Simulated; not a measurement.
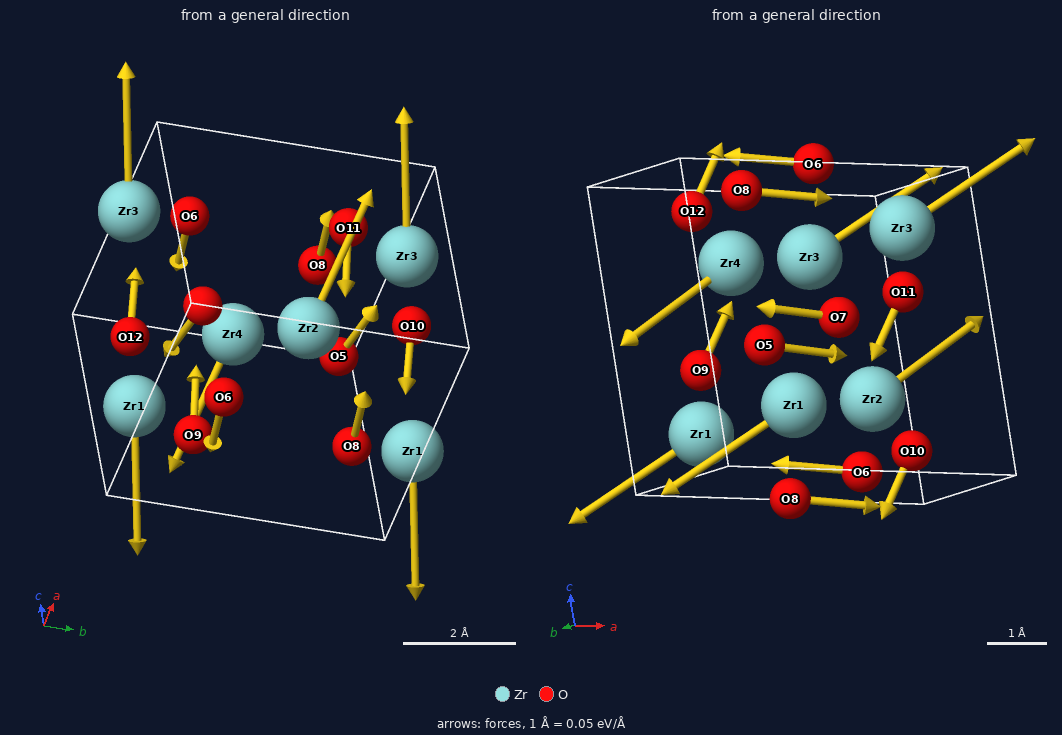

View from two general directions, drawn as a spheres-only model. The wireframe shows the simulation cell. The arrows are the computed forces on the atoms.

System: ZrO2. Method: DFT, dielectric-dependent PBE0 (fraction 1/eps_inf of PBE), plane waves, PAW; a plane-wave cutoff of 420 eV, 4×4×4 k-points, no spin polarisation.

Question: Is the structure at a minimum of the energy?

Answer: No. The atoms still feel forces of up to about 0.11 eV/Å, above a usual threshold of 0.01 to 0.03 eV/Å.

Question: Name the atom under the greatest force.

Answer: All Zr atoms, about 0.11 eV/Å.

The cell started as a structure as deposited in the Crystallography Open Database. Earlier steps of the study may have refined or changed the cell and positions. The program was used for an electronic-structure calculation on it.

Run time: the run behind this (12 atoms in its input) needed 5.2 min (wall time) on 4 threads of Intel Xeon Platinum 8259CL (Skylake/Cascade Lake), with a peak memory of 4.5 GiB. The host was shared, and the program was a development build.
